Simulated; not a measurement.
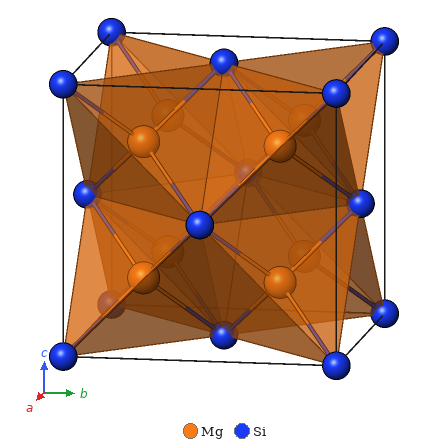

System: Mg₂Si, space group Fm-3m (No. 225). The picture shows the conventional cell.

Structure:
```cif
data_structure
_symmetry_space_group_name_H-M 'P 1'
_symmetry_Int_Tables_number 1
_cell_length_a 4.5007
_cell_length_b 4.5007
_cell_length_c 4.5007
_cell_angle_alpha 60.000
_cell_angle_beta 60.000
_cell_angle_gamma 60.000
_cell_volume 64.47
loop_
_atom_site_label
_atom_site_type_symbol
_atom_site_fract_x
_atom_site_fract_y
_atom_site_fract_z
_atom_site_occupancy
Mg1 Mg 0.25000 0.25000 0.25000 1
Mg2 Mg 0.75000 0.75000 0.75000 1
Si1 Si 0.00000 0.00000 0.00000 1
```

Calculation: plane-wave density functional theory, PAW datasets, Gaussian smearing 0.05 eV: equation of state, the given cell scaled in volume with shape and atoms relaxed at each volume (as far as symmetry leaves them free); third-order Birch-Murnaghan fit. Level: PBE, no spin polarisation.

- PAW set: soft_2
- wave cutoff: 420 eV
- k mesh: 10×10×10

V(given) is 21.49 Å³/atom.

What does the calculation give for the energy above the given cell, pressure and gap on the k mesh against V/V(given)? The V/V(given) takes the values 0.96, 0.98, 1.00, 1.02, 1.04.

A third-order Birch–Murnaghan fit gives V0 = 21.49 Å³/atom, B0 = 54 GPa and B′ = 4.1. The energy above the given cell is 6.19 meV/atom at V/V(given) 0.96 and 5.44 meV/atom at 1.04; the lowest computed point is at V/V(given) 1.00 (0.00 meV/atom). The pressure falls from 2.392 GPa at V/V(given) 0.96 to −1.960 GPa at 1.04, and changes sign near 1.00. The gap on the k mesh stays open and runs from 0.169 eV at V/V(given) 0.96 to 0.263 eV at 1.04.

```
V/V(given)  energy above the given cell (meV/atom)  pressure (GPa)  gap on the k mesh (eV)
      0.96                                    6.19           2.392                   0.169
      0.98                                    1.49           1.134                   0.194
      1.00                                    0.00          -0.003                   0.219
      1.02                                    1.41          -1.031                   0.242
      1.04                                    5.44          -1.960                   0.263
```

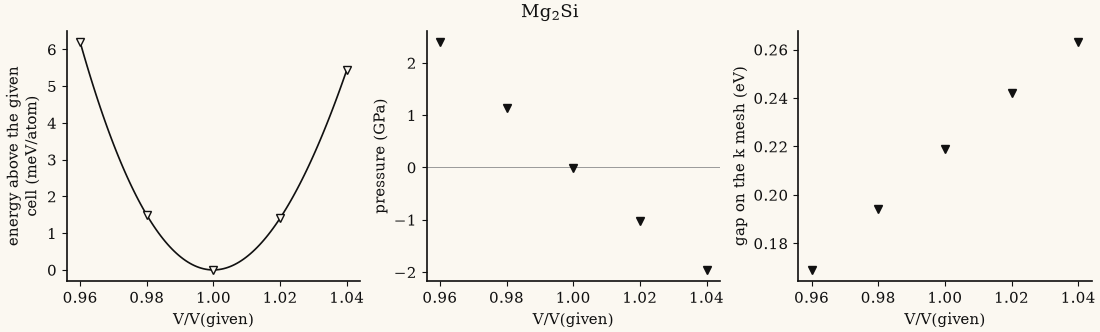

Run times: 5 of the runs behind this (PBE single point; inputs of 3 atoms) took 0.58 to 7 s of wall time each (median 0.6 s), on 4 threads of Arm Neoverse V2. Launch command: `dft run input.yaml --threads 4 --pin off --max-ram 7168MiB --backend cpu --events-out ev --progress --plain --runs-dir out`. The hosts were shared with other jobs. The program was a development build.
